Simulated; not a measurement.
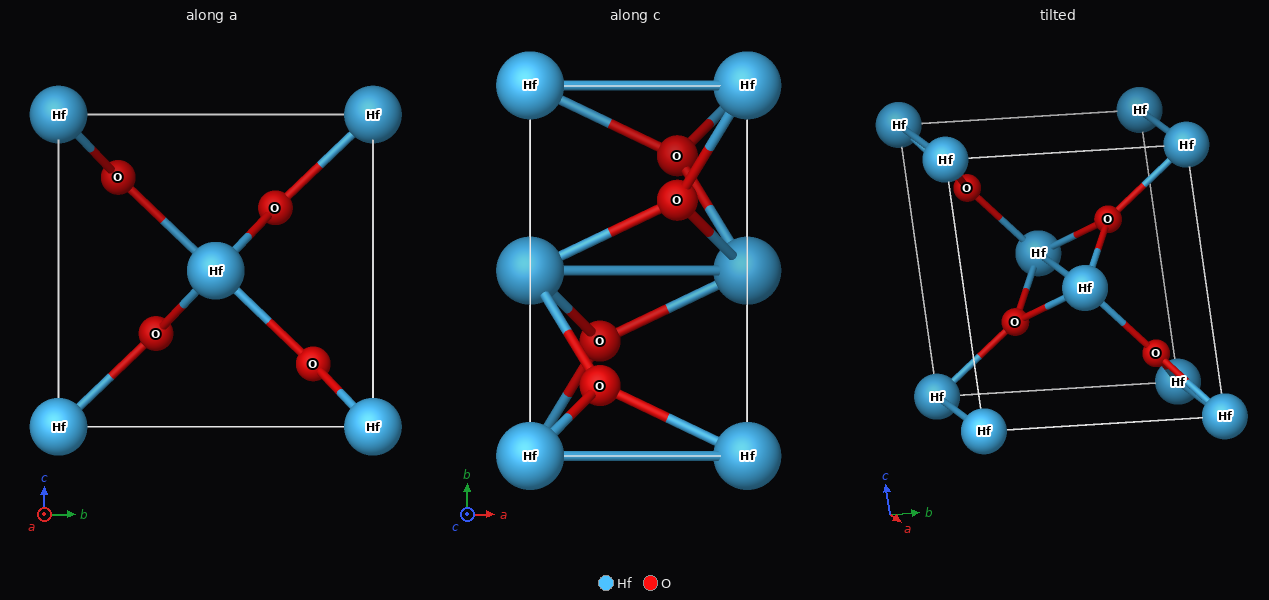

A ball-and-stick rendering, viewed along the a axis, along the c axis and slightly off an axis. The parallelepiped is the conventional unit cell. Cell: a = 3.209 Å, b = 4.789 Å, c = 5.438 Å, α = 90.00°, β = 119.02°, γ = 90.00°.

Explain the picture.

Its composition is HfO2. Space group P2_1/c (No. 14), lattice primitive monoclinic. Content of the cell: 2 Hf, 4 O (Z = 2). Numbers of contacts at bonding distance: Hf 8 and O 3. Some metal-metal contacts may not be counted.

The model was built from a structure listed in the Materials Project. Later steps of the study changed the cell or its atoms. The program was used for an electronic-structure calculation on it.

Cost: the run behind this (6 atoms in its input, 2 SCF iterations) took 48 s of wall time on one thread of Arm Neoverse V1, with a peak memory of 0.49 GiB. The host was shared with other jobs. The program was a development build.
